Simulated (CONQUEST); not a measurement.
# LaAs: 7 runs along one coordinate

System: LaAs (Fm-3m, 4 atoms in the cell).
Method: Kohn-Sham DFT of a periodic cell, PBE, PseudoDojo NC PBE, no spin polarisation (CONQUEST 1.3).

The 7 runs differ only in the geometry, by an even scaling of the cell at fixed fractional positions. The structure derives from an entry of the Crystallography Open Database.

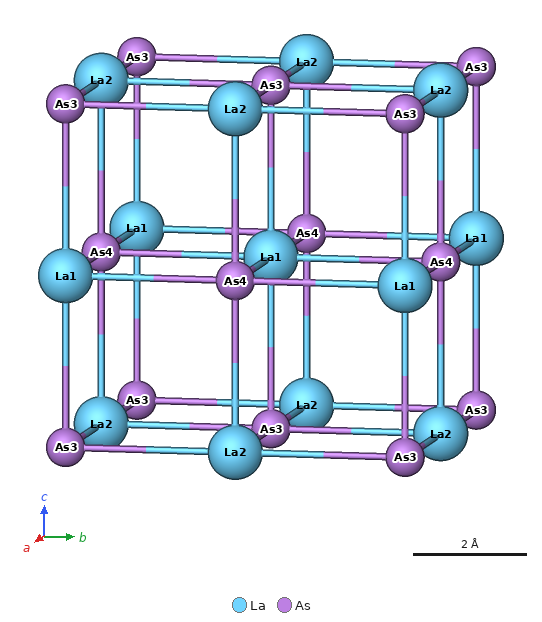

Figure 1. The structure of run 4 (ball-and-stick view of the cell 2 times as large as that of the calculation, set on its symmetry axes, seen slightly off an axis; atoms are numbered from 1 in the order of the input).

**Input of run 4**
```
IO.Title LaAs
IO.Coordinates coords.dat
IO.FractionalAtomicCoords T
IO.Iprint 2
IO.Iprint_init 1
General.NumberOfSpecies 2
General.PseudopotentialType hamann
AtomMove.TypeOfRun static
AtomMove.FullStress T
Grid.PointsAlongX 48
Grid.PointsAlongY 48
Grid.PointsAlongZ 60
DM.SolutionMethod diagon
Diag.MPMesh T
Diag.GammaCentred T
Diag.MPMeshX 6
Diag.MPMeshY 6
Diag.MPMeshZ 5
Diag.kT 0.00183747
minE.SCTolerance 1e-6
SC.MaxIters 100
IO.AtomChargeOutput T
%block ChemicalSpeciesLabel
1 138.910 La
2 74.920 As
%endblock
```

Command:
```bash
Conquest
```

Lattice vectors (Å) and fractional positions of run 4:
```
   4.349414    0.000000    0.000000
   0.000000    4.349414    0.000000
   0.000000    0.000000    6.151000
La  0.000000  0.000000  0.500000
La  0.500000  0.500000  0.000000
As  0.000000  0.000000  0.000000
As  0.500000  0.500000  0.500000
```

Run 5 has the same physical settings and fractional positions; its lattice vectors (Å) are:
```
   4.378219    0.000000    0.000000
   0.000000    4.378219    0.000000
   0.000000    0.000000    6.191736
```

**Results, with one run withheld**

```tsv
run	volume per atom (Å³)	free energy per atom, from the lowest run given (meV)	pressure (GPa)
1	27.345	64.69	7.78
2	27.927	40.20	5.83
3	28.508	22.22	4.20
4	29.090	9.74	2.74
5	29.672	?	?
6	30.254	0.00	−0.05
7	30.836	2.71	−1.37
```

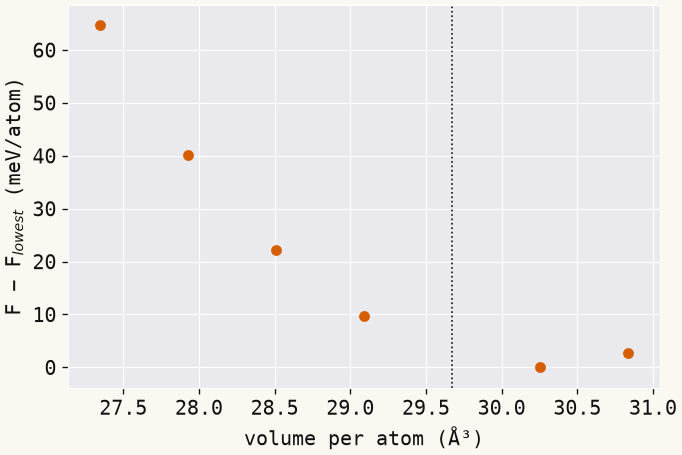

Figure 2. Free energy per atom of the runs given; the dotted line marks run 5.

Fit the runs given and predict run 5.

A cubic polynomial in V^(−2/3) (the Birch–Murnaghan form), fitted to the 6 runs given, misses them by at most 0.17 meV per atom. With x = V^(−2/3) − 0.10606 Å⁻², it reads F = 12.098 + 7821.3 x + 1.247e+06 x² − 1.0988e+07 x³ (meV per atom). At run 5 it gives 2.38 meV per atom, and the run itself gives 2.41. The slope of the fit gives a pressure −dF/dV of 1.29 GPa there, and the run prints 1.33 GPa. The fit has its minimum at 30.232 Å³ per atom, where V d²F/dV² gives 67.3 GPa: the bulk modulus at this level, since symmetry fixes the shape and the positions.

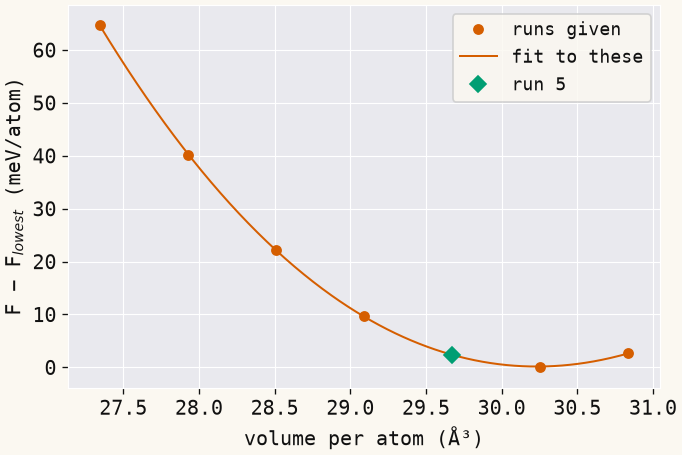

Figure 3. The fit and the withheld run.

**Some lines of the output (run 5)**
```
[...]
          DFT Total Energy                 :      -282.508793181431315 Ha
          Free Energy (E-TS)               :      -282.512258627572294 Ha
          DFT Total Energy                 :      -282.511777713053846 Ha
          Free Energy (E-TS)               :      -282.512171899735336 Ha
          DFT Total Energy                 :      -282.511947376289584 Ha
          Free Energy (E-TS)               :      -282.512172291730849 Ha
          DFT Total Energy                 :      -282.511950301390129 Ha
          Free Energy (E-TS)               :      -282.512172320864124 Ha
          DFT Total Energy                 :      -282.511950391087225 Ha
          Free Energy (E-TS)               :      -282.512172065181289 Ha
          DFT Total Energy                 :      -282.511950247484833 Ha
      | Free Energy as E-TS      =      -282.512172065181289 Ha
      |* DFT total energy        =      -282.511950247484833 Ha
    force: Average pressure:      1.32979244 GPa
```

Notes: With a small basis of atomic orbitals these values can differ much from converged plane-wave results.

Timing: 7 timed runs behind this (PBE equation of state) took 94 s to 1.8 min of wall time each (median 1.7 min), on one thread of Intel Xeon Platinum 8375C (Ice Lake). The hosts were shared with other jobs, which can slow a run.
